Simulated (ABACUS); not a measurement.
# Run report: GaSb, geometry relaxation (part 1 of 2)

System: GaSb (F-43m, 2 atoms in the cell).
Method: Kohn-Sham DFT of a periodic cell, AM05, PseudoDojo NC SR 0.5 PBE standard, no spin polarisation (ABACUS 3.10.1).

The structure derives from an entry of the Crystallography Open Database.

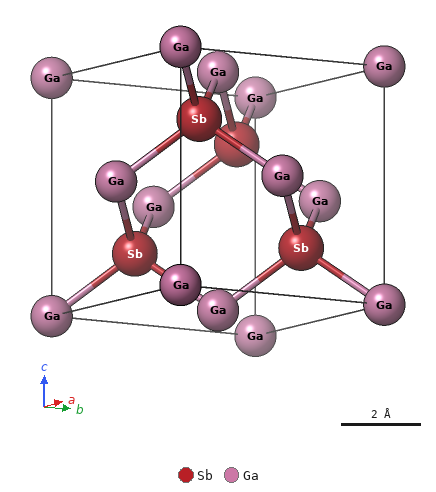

The structure as given in the input (ball-and-stick view of the cell 4 times as large as that of the calculation, set on its symmetry axes, seen at an oblique angle). Near neighbours in the crystal (not all of them lie inside the picture): Sb has 4 Ga at 2.65 Å; Ga has 4 Sb at 2.65 Å.

## Input file
```
INPUT_PARAMETERS
suffix              GaSb
calculation         cell-relax
basis_type          pw
pseudo_dir          ./
symmetry            1
dft_functional      GGA_X_AM05+GGA_C_AM05
ecutwfc             81
pseudo_rcut         10
nspin               1
nbands              18
ks_solver           dav
smearing_method     fd
smearing_sigma      0.00367493
scf_thr             1e-08
scf_nmax            100
mixing_type         broyden
mixing_beta         0.7
cal_force           1
cal_stress          1
relax_nmax          60
force_thr_ev        0.01
relax_method        cg
out_stru            1
stress_thr          0.2
kpar                4
```

## File STRU
```
ATOMIC_SPECIES
Sb 121.7600 Sb.upf
Ga 69.7230 Ga.upf

LATTICE_CONSTANT
8.1751050464

LATTICE_VECTORS
0.0000000000 0.7071067812 0.7071067812
0.7071067812 0.0000000000 0.7071067812
0.7071067812 0.7071067812 0.0000000000

ATOMIC_POSITIONS
Cartesian

Sb
0.0
1
1.0606601718 1.0606601718 1.0606601718 1 1 1

Ga
0.0
1
0.0000000000 0.0000000000 0.0000000000 1 1 1
```

## File KPT
```
K_POINTS
0
Gamma
6 6 6 0 0 0
```

Launch command:
```bash
OMP_NUM_THREADS=1 mpirun -np 4 abacus > log
```

## What the program printed
```
ABACUS v3.10.1

               Atomic-orbital Based Ab-initio Computation at UStc

 ------------------------------------------------------------------------------------

 READING GENERAL INFORMATION
                           global_out_dir = OUT.GaSb/
                           global_in_card = INPUT
                               pseudo_dir = ./
                              orbital_dir =
                                    DSIZE = 4
                                    GSIZE = 1

 READING UNITCELL INFORMATION
                                    ntype = 2
                  lattice constant (Bohr) = 8.17511
              lattice constant (Angstrom) = 4.32608

 READING ATOM TYPE 1
                               atom label = Sb
                      L=0, number of zeta = 1
                      L=1, number of zeta = 1
                      L=2, number of zeta = 1
             number of atom for this type = 1

 READING ATOM TYPE 2
                               atom label = Ga
                      L=0, number of zeta = 1
                      L=1, number of zeta = 1
                      L=2, number of zeta = 1
             number of atom for this type = 1

                        TOTAL ATOM NUMBER = 2
CARTESIAN COORDINATES ( UNIT =       8.175105046400 Bohr ).
    atom                   x                   y                   z     mag                  vx                  vy                  vz
tauc_Sb1            1.0606601718        1.0606601718        1.0606601718  0.0000        0.0000000000        0.0000000000        0.0000000000
tauc_Ga1            0.0000000000        0.0000000000        0.0000000000  0.0000        0.0000000000        0.0000000000        0.0000000000

                          Volume (Bohr^3) = 386.336
                             Volume (A^3) = 57.249

 Lattice vectors: (Cartesian coordinate: in unit of a_0)
                   +0           +0.707107           +0.707107
            +0.707107                  +0           +0.707107
            +0.707107           +0.707107                  +0
 Reciprocal vectors: (Cartesian coordinate: in unit of 2 pi/a_0)
            -0.707107           +0.707107           +0.707107
            +0.707107           -0.707107           +0.707107
            +0.707107           +0.707107           -0.707107
 The esolver type has been set to : ksdft_pw

                PAO radial cut off (Bohr) = 10

 Read in pseudopotential file is Sb.upf
                     pseudopotential type = NC
          exchange-correlation functional = PBE
                 nonlocal core correction = 1
                        valence electrons = 15
                                     lmax = 2
                           number of zeta = 3
                     number of projectors = 6
                           L of projector = 0
                           L of projector = 0
                           L of projector = 1
                           L of projector = 1
                           L of projector = 2
                           L of projector = 2
 XC functional updated to : GGA_X_AM05+GGA_C_AM05
          exchange-correlation functional = GGA_X_AM05+GGA_C_AM05
                PAO radial cut off (Bohr) = 10

 Read in pseudopotential file is Ga.upf
                     pseudopotential type = NC
          exchange-correlation functional = PBE
                 nonlocal core correction = 1
                        valence electrons = 13
                                     lmax = 2
                           number of zeta = 3
                     number of projectors = 6
                           L of projector = 0
                           L of projector = 0
                           L of projector = 1
                           L of projector = 1
                           L of projector = 2
                           L of projector = 2
 XC functional updated to : GGA_X_AM05+GGA_C_AM05
          exchange-correlation functional = GGA_X_AM05+GGA_C_AM05
     initial pseudo atomic orbital number = 18

 SETUP THE ELECTRONS NUMBER
            electron number of element Sb = 15
      total electron number of element Sb = 15
            electron number of element Ga = 13
      total electron number of element Ga = 13
            AUTOSET number of electrons:  = 28
                           occupied bands = 14
                                   NBANDS = 18
                                   NLOCAL = 18

%%%%%%%%%%%%%%%%%%%%%%%%%%%%%%%%%%%%%%%%%%%%%%%%%%%%%%%%%%%%%%%%%%%%%%%%%%%%%%%%%%%%%%%%%%%%%%%%%%%%%%%%%%
 Warning: the number of valence electrons in pseudopotential > 5 for Sb: [Kr] 4d10 5s2 5p3
 Warning: the number of valence electrons in pseudopotential > 3 for Ga: [Ar] 3d10 4s2 4p1
 Pseudopotentials with additional electrons can yield (more) accurate outcomes, but may be less efficient.
 If you're confident that your chosen pseudopotential is appropriate, you can safely ignore this warning.
%%%%%%%%%%%%%%%%%%%%%%%%%%%%%%%%%%%%%%%%%%%%%%%%%%%%%%%%%%%%%%%%%%%%%%%%%%%%%%%%%%%%%%%%%%%%%%%%%%%%%%%%%%

 SETUP THE PLANE WAVE BASIS
 energy cutoff for charge/potential (unit:Ry) = 324
            fft grid for charge/potential = [ 48, 48, 48 ]
                        fft grid division = [ 1, 1, 1 ]
        big fft grid for charge/potential = [ 48, 48, 48 ]
                                     nbxx = 110592
                                     nrxx = 110592

 SETUP PLANE WAVES FOR CHARGE/POTENTIAL
                    number of plane waves = 38157
                         number of sticks = 1495

 PARALLEL PW FOR CHARGE/POTENTIAL
     PROC   COLUMNS(POT)             PW
        1           1495          38157
 --------------- sum -------------------
        1           1495          38157
                            number of |g| = 368
                                  max |g| = 548
                                  min |g| = 0

----------- Double Check Mixing Parameters Begin ------------
mixing_type: broyden
mixing_beta: 0.7
mixing_gg0: 1
mixing_gg0_min: 0.1
mixing_ndim: 8
----------- Double Check Mixing Parameters End ------------

 LATTICE VECTORS: (CARTESIAN COORDINATE: IN UNIT OF A0)
                   +0           +0.707107           +0.707107
            +0.707107                  +0           +0.707107
            +0.707107           +0.707107                  +0
                       right hand lattice = 1
                                   NORM_A = 1
                                   NORM_B = 1
                                   NORM_C = 1
                           ALPHA (DEGREE) = 60
                           BETA  (DEGREE) = 60
                           GAMMA (DEGREE) = 60

 The lattice vectors have been changed (STRU_SIMPLE.cif)

(for optimal symmetric configuration:)
                             BRAVAIS TYPE = 3
                     BRAVAIS LATTICE NAME = 03. Cubic F (face-centered)
                                    ibrav = 3
                                    IBRAV = 3
                                  BRAVAIS = FACE CENTERED CUBIC
                       LATTICE CONSTANT A = 1.41421
Original cell was already a primitive cell.
                        ROTATION MATRICES = 48
              PURE POINT GROUP OPERATIONS = 24
                   SPACE GROUP OPERATIONS = 24
                                       C2 = 3
                                       C3 = 8
                                       C4 = 0
                                       C6 = 0
                                       S1 = 6
                                       S3 = 0
                                       S4 = 6
                                       S6 = 0
                              POINT GROUP = T_d
                                       C2 = 3
                                       C3 = 8
                                       C4 = 0
                                       C6 = 0
                                       S1 = 6
                                       S3 = 0
                                       S4 = 6
                                       S6 = 0
               POINT GROUP IN SPACE GROUP = T_d

 SETUP K-POINTS
                                    nspin = 1
                   Input type of k points = Monkhorst-Pack(Gamma)
                                   nkstot = 216
                       right hand lattice = 1
(for reciprocal lattice: )
                             BRAVAIS TYPE = 2
                     BRAVAIS LATTICE NAME = 02. Cubic I (body-centered)
                                    ibrav = 2
                       right hand lattice = 1
(for k-lattice: )
                             BRAVAIS TYPE = 2
                     BRAVAIS LATTICE NAME = 02. Cubic I (body-centered)
                                    ibrav = 2
                       right hand lattice = 1
                        ROTATION MATRICES = 48
                               nkstot_ibz = 16
K-POINTS REDUCTION ACCORDING TO SYMMETRY
     IBZ    DIRECT_X    DIRECT_Y    DIRECT_Z  WEIGHT  ibz2bz
       1  0.00000000  0.00000000  0.00000000  0.0046       0
       2  0.16666667  0.16666667  0.16666667  0.0370       1
       3  0.33333333  0.33333333  0.33333333  0.0370       2
       4  0.50000000  0.50000000  0.50000000  0.0185       3
       5  0.16666667  0.16666667  0.00000000  0.0278       7
       6  0.33333333  0.33333333  0.16666667  0.1111       8
       7  0.50000000  0.50000000  0.33333333  0.1111       9
       8  0.50000000  0.33333333  0.33333333  0.1111      10
       9  0.33333333  0.16666667  0.16666667  0.0556      11
      10  0.33333333  0.33333333  0.00000000  0.0278      14
      11  0.50000000  0.50000000  0.16666667  0.1111      15
      12 -0.33333333  0.33333333  0.33333333  0.0556      16
      13  0.50000000  0.50000000  0.00000000  0.0139      21
      14  0.50000000  0.33333333  0.16666667  0.1111      51
      15  0.50000000  0.33333333 -0.33333333  0.1111      52
      16  0.50000000  0.33333333 -0.16666667  0.0556      58

                               nkstot now = 16
[... K-POINTS DIRECT COORDINATES: 16 rows ...]

           k-point number in this process = 4
       minimum distributed K point number = 4
[... stars of the k points ...]

[... K-POINTS CARTESIAN COORDINATES: 4 rows ...]

[... K-POINTS DIRECT COORDINATES: 4 rows ...]

 SETUP PLANE WAVES FOR WAVE FUNCTIONS
     energy cutoff for wavefunc (unit:Ry) = 81
              fft grid for wave functions = [ 48, 48, 48 ]
                    number of plane waves = 5577
                         number of sticks = 421

 PARALLEL PW FOR WAVE FUNCTIONS
     PROC   COLUMNS(POT)             PW
        1            421           5577
 --------------- sum -------------------
        1            421           5577

 SETUP NONLOCAL PSEUDOPOTENTIALS IN PLANE WAVE BASIS
 Sb non-local projectors:
 projector 1 L=0
 projector 2 L=0
 projector 3 L=1
 projector 4 L=1
 projector 5 L=2
 projector 6 L=2
 Ga non-local projectors:
 projector 1 L=0
 projector 2 L=0
 projector 3 L=1
 projector 4 L=1
 projector 5 L=2
 projector 6 L=2
      TOTAL NUMBER OF NONLOCAL PROJECTORS = 36

 Init Non-Local PseudoPotential table :
 Init Non-Local-Pseudopotential done.

                                     npwx = 4768

 Make real space PAO into reciprocal space.
       max mesh points in Pseudopotential = 1001
     dq(describe PAO in reciprocal space) = 0.01
                                    max q = 1808

 number of pseudo atomic orbitals for Sb is 3
WARNING: norm of atomic wavefunction # 3 of atomic type Sb is 0.999907, renormalized

 number of pseudo atomic orbitals for Ga is 3
WARNING: norm of atomic wavefunction # 2 of atomic type Ga is 0.999997, renormalized
WARNING: norm of atomic wavefunction # 3 of atomic type Ga is 0.998668, renormalized

 -------------------------------------------
 STEP OF RELAXATION : 1
 -------------------------------------------
                                 init_chg = atomic

 PW ALGORITHM --------------- ION=   1  ELEC=   1--------------------------------

 Notice: Threshold on eigenvalues was too large.
 hsover_error=0.28 > DRHO=0.0341723
 Origin diag ethr = 0.01
 New diag ethr = 0.000122044

 Density error is 0.0347379735799
                          Error Threshold = 0.000122043922316
----------------------------------------------------------
     Energy           Rydberg                 eV
----------------------------------------------------------
 E_KohnSham     -333.6424795632      -4539.4388169082
 E_Harris       -334.1438535115      -4546.2603594335
 E_Fermi        0.5933654785         8.0731515035
----------------------------------------------------------

 PW ALGORITHM --------------- ION=   1  ELEC=   2--------------------------------

 Density error is 0.00338108170317
                          Error Threshold = 0.000124064191357
----------------------------------------------------------
     Energy           Rydberg                 eV
----------------------------------------------------------
 E_KohnSham     -333.6454980491      -4539.4798855163
 E_Harris       -333.2402311469      -4533.9659464353
 E_Fermi        0.6024279549         8.1964528214
----------------------------------------------------------

 PW ALGORITHM --------------- ION=   1  ELEC=   3--------------------------------

 Density error is 0.000245355099972
                          Error Threshold = 1.2075291797e-05
----------------------------------------------------------
     Energy           Rydberg                 eV
----------------------------------------------------------
 E_KohnSham     -333.6459314993      -4539.4857829076
 E_Harris       -333.5962957346      -4538.8104536838
 E_Fermi        0.6080499216         8.2729436019
----------------------------------------------------------

 PW ALGORITHM --------------- ION=   1  ELEC=   4--------------------------------

 Density error is 1.34988942289e-05
                          Error Threshold = 8.76268214185e-07
----------------------------------------------------------
     Energy           Rydberg                 eV
----------------------------------------------------------
 E_KohnSham     -333.6459842531      -4539.4865006604
 E_Harris       -333.6300643169      -4539.2698988160
 E_Fermi        0.6100532403         8.3002001515
----------------------------------------------------------

 PW ALGORITHM --------------- ION=   1  ELEC=   5--------------------------------

 Density error is 1.49216792398e-06
                          Error Threshold = 4.82103365317e-08
----------------------------------------------------------
     Energy           Rydberg                 eV
```
